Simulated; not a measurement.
**TiO: one change and its effect**

System: TiO (P-62m, 6 atoms in the cell).
Method of run 1: DFT PBEsol, scalar-relativistic, plane waves, PAW, no spin polarisation.

The structure derives from a Materials Project entry. Text and figures count atoms from 1; the logs count them from 0 in places.

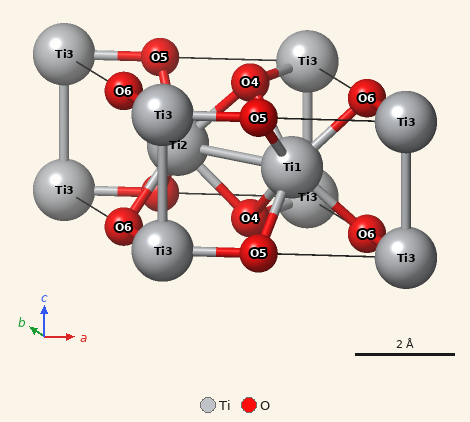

Fig. 1: The starting structure (ball-and-stick view of the cell of the calculation, seen slightly off an axis; atoms are numbered from 1 in the order of the input). An atom can appear more than once, as a periodic image.

The input, run 1:
```yaml
crystal:
  lattice:
    - [4.989087772, 0.0, 0.0]
    - [-2.494543886, 4.3206767523, 0.0]
    - [0.0, 0.0, 2.87331344]
  atoms:
    - { symbol: Ti, position: [0.6666666667, 0.3333333333, 0.5] }
    - { symbol: Ti, position: [0.3333333333, 0.6666666667, 0.5] }
    - { symbol: Ti, position: [0.0, 0.0, 0.0] }
    - { symbol: O, position: [0.60555924, 0.60555924, 0.0] }
    - { symbol: O, position: [0.39444076, 0.0, 0.0] }
    - { symbol: O, position: [0.0, 0.39444076, 0.0] }
basis:
  ecutwfc: 420
kpoints:
  mp_grid: { grid: [12, 12, 12] }
hamiltonian:
  xc: pbesol
scf:
  occupations: { method: gaussian, width: 0.1 }
output:
  forces: true
  stress: true
  eigenvalues: true
relax:
  adjacent_minimum: "off"
  f_tol: 0.01
  max_steps: 60
  cell: { stress_tol: 0.05 }
```

Command:
```bash
dft run input.yaml --threads 1 --pin off --max-ram 2560MiB --backend cpu --events-out ev --progress --plain --runs-dir out
```

Hardware: 1 thread of Arm Neoverse V1, 112 GiB of memory available, shared host.

Output, shortened to warnings, some set-up lines, iterations and results (run 1):
```
Basis set: ecut = 420 eV, 1251 PW (Γ), exchange–correlation on 72×72×40 points (8 copies of the dense FFT grid, shifted against one another)
Symmetry: 12 space group operations
k-points: 133 of 1728 (time reversal used)
Initial density: superposition of atomic densities (neutral atoms: chi_scale 0, normalization atom), corrected by the library's trained network
[...]
SCF iter   1: F=—  HF=-9112.828022 eV  |F-HF|=—  |Δ(HF+E_count)|=         —  Δρ=1.45e-2  dr2=9.28e-2  ethr=1.77e-3  ⟨swp⟩=4.5  Hψ=16967  notcnv=0
SCF iter   2: F=—  HF=-9112.806564 eV  |F-HF|=—  |Δ(HF+E_count)|=   2.15e-2  Δρ=5.83e-3  dr2=1.79e-2  ethr=1.72e-4  ⟨swp⟩=2.0  Hψ=7657  notcnv=0  defer=150
SCF iter   3: F=—  HF=-9112.803264 eV  |F-HF|=—  |Δ(HF+E_count)|=   3.30e-3  Δρ=1.81e-3  dr2=2.10e-3  ethr=3.32e-5  ⟨swp⟩=2.3  Hψ=6456  notcnv=0  defer=150
SCF iter   4: F=—  HF=-9112.802900 eV  |F-HF|=—  |Δ(HF+E_count)|=   3.64e-4  Δρ=4.99e-4  dr2=1.68e-4  ethr=3.88e-6  ⟨swp⟩=2.4  Hψ=6103  notcnv=0  defer=150
SCF iter   5: F=—  HF=-9112.802864 eV  |F-HF|=—  |Δ(HF+E_count)|=   3.56e-5  Δρ=1.56e-4  dr2=1.41e-5  ethr=3.10e-7  ⟨swp⟩=2.2  Hψ=6347  notcnv=0  defer=150
[... 49 lines ...]
SCF iter   6: F=-9112.833097 eV  HF=-9112.833097 eV  |F-HF|=0.00e0  |Δ(HF+E_count)|=    0.00e0  Δρ=2.69e-8  dr2=4.58e-13  ethr=1.00e-12  ⟨swp⟩=1.0  Hψ=4389  notcnv=0
SCF iter   7: F=-9112.833097 eV  HF=-9112.833097 eV  |F-HF|=0.00e0  |Δ(HF+E_count)|=    0.00e0  Δρ=7.62e-9  dr2=2.18e-14  ethr=1.00e-12  ⟨swp⟩=1.0  Hψ=4389  notcnv=0
SCF iter   8: F=-9112.833097 eV  HF=-9112.833097 eV  |F-HF|=0.00e0  |Δ(HF+E_count)|=  3.64e-12  Δρ=5.67e-9  dr2=1.02e-14  ethr=1.00e-12  ⟨swp⟩=1.8  Hψ=9567  notcnv=0
SCF 7 converged in 8 iterations: F = -9112.833097 eV  dr2 = 1.02e-14
relax step   7: F+E_penalty+E_count = -9112.83309686 eV  Δ(F+E_penalty+E_count) = +1.426e-4 eV  max|allowed force component| = 3.044e-4 eV/Å  Δτ_max = 0.0000 Å  P = -0.003 …
basis re-selected at this cell: Δ(F+E_penalty+E_count) = +1.426e-4 eV, ΔP = -0.002 GPa vs the last step (what re-selecting the basis moved, of the pressure what is left beyond the Pulay correction that the steps carried, after the strain that the cell walked since its last selection, with what the …
SCF converged after 8 iterations
Free energy (F): -9112.833097 eV
Harris-Foulkes:  -9112.833097 eV  (|F-HF|=0.00e0)
Internal energy: -9112.829735 eV  (E = F + TS)
E sigma→0 (E₀):  -9112.831416 eV
Entropy (-TS):   -0.003362 eV (-0.560 meV/atom)
Fermi energy:    16.412254 eV
--- Per-component energies (eV) ---
  E_band       = -345.489947
  E_kinetic    = 1353.942574
  E_local      = -2950.255415  (includes V_loc(G=0)·N_el)
  E_nonlocal   = 170.675170
  E_hartree    = 1175.351806
  E_xc         = -513.880005
  E_vxc        = -652.243882  (∫ρ·V_xc dr)
  E_paw        = -3524.776489  (= ΣΔE_a)
  E_vpaw       = -618.319724  (= ΣTr[D̂ρ^β])
  E_aug_tail   = 0.007718  (compensation charges beyond the density's cutoff)
  E_ewald      = -4824.419110
  E_core_change = 0.524017  (= ΣΔE_core)
  E_smearing   = -0.003362  (= −TS)
  E_closure    = -0.000000  (closes the sum)
  Σ components = -9112.833097   (vs F -9112.833097, Δ=0.00e0)
--- Forces (eV/Å), atoms counted from 1 ---
  atom   1  Ti     0.00000000     0.00000000     0.00000000
  atom   2  Ti    -0.00000000    -0.00000000     0.00000000
  atom   3  Ti     0.00000000     0.00000000     0.00000000
  atom   4  O     -0.00015222    -0.00026365     0.00000000
  atom   5  O      0.00030444    -0.00000000     0.00000000
  atom   6  O     -0.00015222     0.00026365     0.00000000
  max |Σ_I F_I| component: 4.63e-17 eV/Å
--- Stress (GPa, compression-positive) ---
       -0.003292       0.000000       0.000000
        0.000000      -0.003292       0.000000
        0.000000       0.000000      -0.003847
  P = ⅓ Tr σ = -0.0035 GPa (-0.035 kbar)
--- Relaxed structure (5 steps of the walk, 5 accepted, 2 SCFs on fresh bases) ---
  F+E_penalty+E_count = -9112.83309686 eV   max|allowed force component| = 3.044e-4 eV/Å   (the final SCF, on the basis selected at the relaxed cell)
  cell:  # Å, volume = 60.3840 Å³
    - [4.958438530856455, -2.529715929082683e-36, 0.0]
    - [-2.4792192654282275, 4.29413373082528, 0.0]
    - [0.0, 0.0, 2.835968598302467]
  atoms:
[...]
```

The input of run 2 differs as follows (lines with − go, lines with + come):
```diff
-  mp_grid: { grid: [12, 12, 12] }
+  mp_grid: { grid: [3, 3, 4] }
```

Predict how the results change.

The free energy of run 2 is 1.3 meV per atom higher, which measures how much it depends on this numerical setting. The SCF takes 51 iterations over all geometry steps against 45. The irreducible k-points go from 133 to 9. On the same kind of shared host run 2 took about 0.084 times as long.

Output, shortened to warnings, some set-up lines, iterations and results (run 2):
```
Basis set: ecut = 420 eV, 1251 PW (Γ), exchange–correlation on 72×72×40 points (8 copies of the dense FFT grid, shifted against one another)
Symmetry: 12 space group operations
k-points: 9 of 36 (time reversal used)
Initial density: superposition of atomic densities (neutral atoms: chi_scale 0, normalization atom), corrected by the library's trained network
[...]
SCF iter   1: F=—  HF=-9112.822253 eV  |F-HF|=—  |Δ(HF+E_count)|=         —  Δρ=1.44e-2  dr2=9.39e-2  ethr=1.77e-3  ⟨swp⟩=4.4  Hψ=1146  notcnv=0
SCF iter   2: F=—  HF=-9112.799591 eV  |F-HF|=—  |Δ(HF+E_count)|=   2.27e-2  Δρ=5.48e-3  dr2=1.58e-2  ethr=1.74e-4  ⟨swp⟩=2.0  Hψ=516  notcnv=0  defer=11
SCF iter   3: F=—  HF=-9112.796857 eV  |F-HF|=—  |Δ(HF+E_count)|=   2.73e-3  Δρ=1.68e-3  dr2=1.55e-3  ethr=2.93e-5  ⟨swp⟩=2.9  Hψ=512  notcnv=0  defer=11
SCF iter   4: F=—  HF=-9112.796608 eV  |F-HF|=—  |Δ(HF+E_count)|=   2.49e-4  Δρ=5.01e-4  dr2=1.44e-4  ethr=2.87e-6  ⟨swp⟩=2.2  Hψ=423  notcnv=0  defer=11
SCF iter   5: F=—  HF=-9112.796578 eV  |F-HF|=—  |Δ(HF+E_count)|=   3.02e-5  Δρ=1.26e-4  dr2=8.15e-6  ethr=2.66e-7  ⟨swp⟩=2.3  Hψ=448  notcnv=0  defer=11
[... 57 lines ...]
SCF iter   6: F=-9112.825203 eV  HF=-9112.825203 eV  |F-HF|=0.00e0  |Δ(HF+E_count)|=  1.82e-12  Δρ=1.59e-8  dr2=1.53e-13  ethr=1.00e-12  ⟨swp⟩=1.0  Hψ=297  notcnv=0
SCF iter   7: F=-9112.825203 eV  HF=-9112.825203 eV  |F-HF|=1.82e-12  |Δ(HF+E_count)|=  1.82e-12  Δρ=4.90e-9  dr2=1.04e-14  ethr=1.00e-12  ⟨swp⟩=1.0  Hψ=297  notcnv=0
SCF iter   8: F=-9112.825203 eV  HF=-9112.825203 eV  |F-HF|=1.82e-12  |Δ(HF+E_count)|=    0.00e0  Δρ=3.19e-9  dr2=3.50e-15  ethr=1.00e-12  ⟨swp⟩=1.8  Hψ=645  notcnv=0
SCF 8 converged in 8 iterations: F = -9112.825203 eV  dr2 = 3.50e-15
relax step   8: F+E_penalty+E_count = -9112.82520345 eV  Δ(F+E_penalty+E_count) = +1.990e-4 eV  max|allowed force component| = 3.229e-5 eV/Å  Δτ_max = 0.0000 Å  P = -0.004 …
basis re-selected at this cell: Δ(F+E_penalty+E_count) = +1.990e-4 eV, ΔP = -0.002 GPa vs the last step (what re-selecting the basis moved, of the pressure what is left beyond the Pulay correction that the steps carried, after the strain that the cell walked since its last selection, with what the …
SCF converged after 8 iterations
Free energy (F): -9112.825203 eV
Harris-Foulkes:  -9112.825203 eV  (|F-HF|=1.82e-12)
Internal energy: -9112.825175 eV  (E = F + TS)
E sigma→0 (E₀):  -9112.825189 eV
Entropy (-TS):   -0.000028 eV (-0.005 meV/atom)
Fermi energy:    16.387158 eV
--- Per-component energies (eV) ---
  E_band       = -345.555382
  E_kinetic    = 1353.873763
  E_local      = -2948.951083  (includes V_loc(G=0)·N_el)
  E_nonlocal   = 170.580855
  E_hartree    = 1174.691948
  E_xc         = -513.868931
  E_vxc        = -652.227993  (∫ρ·V_xc dr)
  E_paw        = -3524.722582  (= ΣΔE_a)
  E_vpaw       = -618.222560  (= ΣTr[D̂ρ^β])
  E_aug_tail   = 0.007740  (compensation charges beyond the density's cutoff)
  E_ewald      = -4824.960902
  E_core_change = 0.524017  (= ΣΔE_core)
  E_smearing   = -0.000028  (= −TS)
  E_closure    = 0.000000  (closes the sum)
  Σ components = -9112.825203   (vs F -9112.825203, Δ=0.00e0)
--- Forces (eV/Å), atoms counted from 1 ---
  atom   1  Ti    -0.00000000    -0.00000000     0.00000000
  atom   2  Ti     0.00000000     0.00000000     0.00000000
  atom   3  Ti     0.00000000    -0.00000000    -0.00000000
  atom   4  O     -0.00001614    -0.00002796     0.00000000
  atom   5  O      0.00003229     0.00000000     0.00000000
  atom   6  O     -0.00001614     0.00002796     0.00000000
  max |Σ_I F_I| component: 1.85e-17 eV/Å
--- Stress (GPa, compression-positive) ---
       -0.004148       0.000000      -0.000000
        0.000000      -0.004148       0.000000
       -0.000000       0.000000      -0.002210
  P = ⅓ Tr σ = -0.0035 GPa (-0.035 kbar)
--- Relaxed structure (6 steps of the walk, 6 accepted, 2 SCFs on fresh bases) ---
  F+E_penalty+E_count = -9112.82520345 eV   max|allowed force component| = 3.229e-5 eV/Å   (the final SCF, on the basis selected at the relaxed cell)
  cell:  # Å, volume = 60.3777 Å³
    - [4.950183091957563, -1.2648579645413416e-36, 0.0]
    - [-2.4750915459787817, 4.28698431101945, 0.0]
    - [0.0, 0.0, 2.845138245221857]
  atoms:
[...]
```

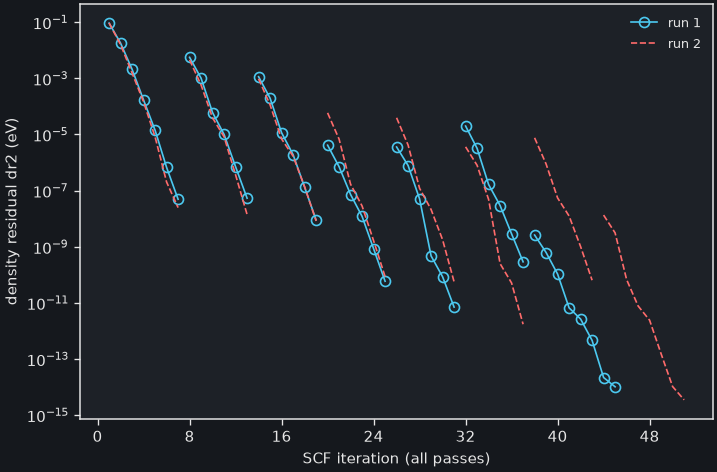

Fig. 2: Convergence of the two runs: density residual dr2 against the SCF iteration. A break in a curve parts two SCF passes. Run 1 takes 45 iterations in all, and run 2 takes 51.

The two runs side by side:

```tsv
quantity	run 1	run 2
outcome	converged	converged
free energy per atom (eV)	−1518.8055	−1518.8042
energy per atom, smearing taken to zero (eV)	−1518.8052	−1518.8042
gap on the mesh (eV)	0.00	0.00
pressure (GPa)	0.00	0.00
largest force (eV/Å)	0.000	0.000
SCF iterations	45	51
irreducible k-points	133	9
wall time (shared host)	4 min	20 s
```

For run 2: The k-point mesh may be coarse for a cell of this size, so the results may not be converged.
